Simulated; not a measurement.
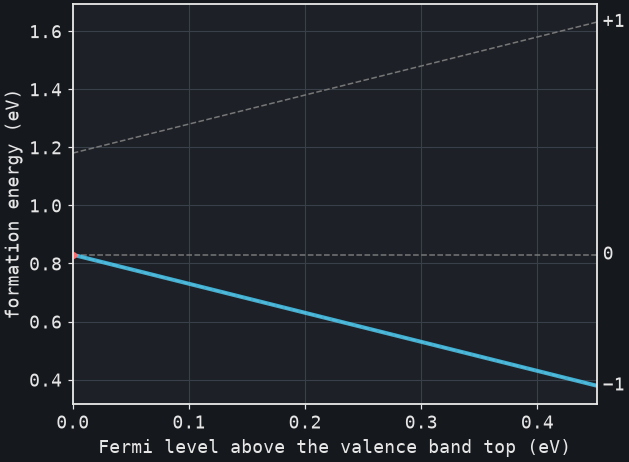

Plotted: formation energy of each charge state against the Fermi level for substitution (removed Si, added Al) in Si. The thick line follows the lowest charge state; the axis spans the host's computed gap.

The given structure:
```
CELL_PARAMETERS angstrom
3.85130 0.00000 0.00000
-1.92560 3.33530 0.00000
0.00000 0.00000 6.36500
ATOMIC_POSITIONS crystal
Si 0.33333 0.66667 0.06290
Si 0.66667 0.33333 0.56290
Si 0.33333 0.66667 0.43710
Si 0.66667 0.33333 0.93710
```

Calculation: charge states of a point defect in a periodic supercell, each relaxed, energies over the elements' standard states with the Fermi level at the host's valence band top, point-charge and potential alignment terms added, no band filling term, levels over that top; plane waves with PAW datasets; energies extrapolated to zero smearing. Level: PBE, allowed.

- host atoms in supercell: 36
- wave cutoff: 420 eV
- k mesh: 2×2×2
- occupations: Gaussian
- smearing width: 0.02 eV
- k shift: (0.5, 0.5, 0.5) (mesh steps)
- start displacement: 0.05 Å
- defect kind: substitution
- removed element: Si
- added element: Al
- defect place: (0.3333, 0.6667, 0.0629) (fraction of the host cell vector)
- host gap: 0.451 eV
- static dielectric xx yy zz: (12.62, 12.62, 13.71)

At which Fermi levels does the stable charge change?

The stable charge changes at 0.00 eV (0/−1) above the valence band top.

Which charge is stable in p-type, intrinsic and n-type conditions?

Of the charges run, the lowest is 0 at the valence band top, −1 at mid-gap and −1 at the conduction band bottom, 0.45 eV higher.

What is the formation energy at mid-gap?

With the Fermi level at mid-gap the formation energy is 0.6 eV against the elements' standard states.

Caveats: a crossing between the sampled k points may be missed; bands overlap; charged cell in a neutralising background; coarse k mesh; narrow smearing for a metal; potential alignment in doubt; random start near the defect, other minima possible; small supercell; starting moments lost.

Wall time of the runs with 36 atoms in the input: PBE single point, 6.1 s on 4 threads of AMD EPYC 7R43 (Zen 3); PBE relaxation (3 runs), 36 s to 1.9 min each on 4 threads of Arm Neoverse V2. Launch command: `dft run input.yaml --threads 4 --pin off --max-ram 10240MiB --backend cpu --events-out ev --progress --plain --runs-dir out`. Each time covers all that its run computed. The machines were shared with other jobs. The program was a development build.
